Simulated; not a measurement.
A periodic structure is given below.

```
CELL_PARAMETERS angstrom
3.47596 0.00000 0.00000
0.00000 3.47596 0.00000
0.00000 0.00000 3.47596
ATOMIC_POSITIONS crystal
Ni 0.00000 0.00000 0.00000
Ni 0.00000 0.50000 0.50000
Ni 0.50000 0.00000 0.50000
Ni 0.50000 0.50000 0.00000
```

> Characterise the structure given above.

The element is nickel. It is face-centred cubic, space group Fm-3m (No. 225). The prototype is face-centred cubic (Cu type). The cell holds four atoms. Each Ni has twelve Ni in a cuboctahedral arrangement at 2.46 Å. The bonds build a three-dimensional framework.

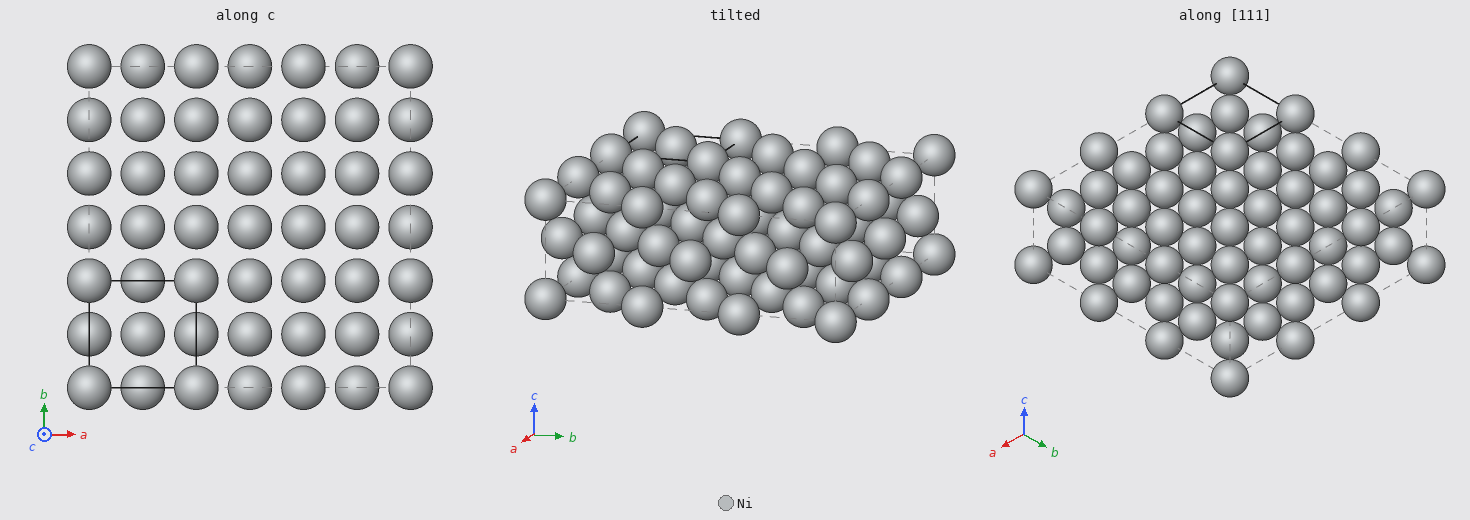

The image is a spheres-only drawing of a crystal, viewed along the c axis, slightly off an axis and along [111]. The solid frame is a single conventional unit cell within a 3×3×1 block.

Origin of the cell: a structure as deposited in the Crystallography Open Database. The cell was then strained or its atoms displaced on purpose. A calculation with the program used it as input.

At this level of theory the cell isn't at rest (compressed, at 8 GPa), so its distances can differ from those at equilibrium, the more so the softer the solid.

Run time: a run of the calculation behind this needed 60 s of wall time on one thread of Arm Neoverse N1, with a peak memory of 0.69 GiB. The command was `dft run input.yaml --threads 1 --pin off --max-ram 3072MiB --backend cpu --events-out ev --progress --plain --runs-dir out`. The host was shared, and the program was a development build.
